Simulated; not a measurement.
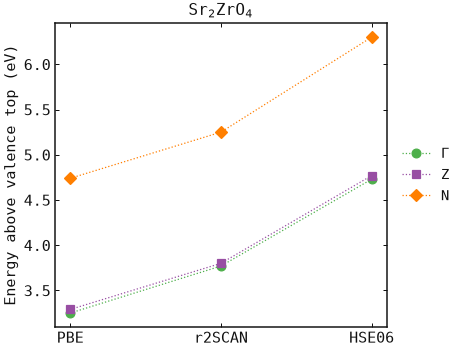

Lowest conduction level at each named k point, counted from the valence-band top at X, by several methods on one cell of Sr$_{2}$ZrO$_{4}$, space group I4/mmm (No. 139), 7 atoms in the primitive cell, relaxed with r2SCAN; a = 4.121 Å, c = 12.752 Å (tetragonal axes). All runs are without spin-orbit coupling and carry no moments. In reduced coordinates of the cell that was run, Z is (0.5, 0.5, −0.5), N is (0, 0.5, −0.5) and X is (−0.5, 0.5, 0).

| method | program | Γ (eV) | Z (eV) | N (eV) |
| --- | --- | --- | --- | --- |
| PBE | unnamed code | 3.25 | 3.29 | 4.74 |
| r2SCAN | unnamed code | 3.77 | 3.80 | 5.25 |
| HSE06 | unnamed code | 4.73 | 4.77 | 6.30 |

Estimate the PBE0 values. It was run as: PBE0, built-in PAW set, 6×6×6 k mesh, 420 eV cutoff, fixed occupations.

PBE0 keeps the long-range exact exchange that HSE06 screens off, so it lies above HSE06, here by 0.76 eV at Γ. PBE0 gives 5.49 eV at Γ, 5.52 eV at Z and 7.07 eV at N, which is +2.24 eV from PBE at Γ.

Does PBE0 shift these levels rigidly from PBE?

The shifts are +2.24 eV at Γ, +2.23 eV at Z and +2.33 eV at N, and at points that aren't plotted +2.34 eV (X), +2.32 eV (P), +2.33 eV (Σ) and +2.32 eV (Y): over the named points that both runs hold, a spread of 0.11 eV on a mean of 2.30 eV, so one shift describes them well.

How do the methods rank at Γ?

From low to high: PBE 3.25, r2SCAN 3.77, HSE06 4.73, PBE0 5.49 eV.

Settings. PBE: built-in PAW set, 8×8×8 k mesh, 420 eV cutoff, Fermi-Dirac smearing of 0.02 eV. r2SCAN: built-in PAW set, 8×8×8 k mesh, 500 eV cutoff, fixed occupations. HSE06: built-in PAW set, 6×6×6 k mesh, 420 eV cutoff, fixed occupations.

The cell comes from a database of computed structures, and whether it is the stable form of this composition wasn't checked. r2SCAN, HSE06 and PBE0: the PAW data sets were made with another functional. LDA, GGA and most meta-GGA functionals understate gaps. PBE0: the k mesh is thin for exact exchange. In reduced coordinates of the cell that was run, X is (−0.5, 0.5, 0), P is (−0.25, 0.75, −0.25), Σ is (−0.276, 0.276, −0.276) and Y is (−0.5, 0.5, −0.052).

Wall time of the runs with 7 atoms in the input: PBE band structure, 5.4 s; r2SCAN single point, 8 s; HSE06 single point, 3.5 min; PBE0 single point, 3.5 min. They ran on 4 threads of Arm Neoverse V2. Launch command: `dft run input.yaml --threads 4 --pin off --max-ram 6451MiB --backend cpu --events-out ev --progress --plain --runs-dir out`. This isn't a like-for-like benchmark. The hosts were shared, so the times are rough. The program was a development build.
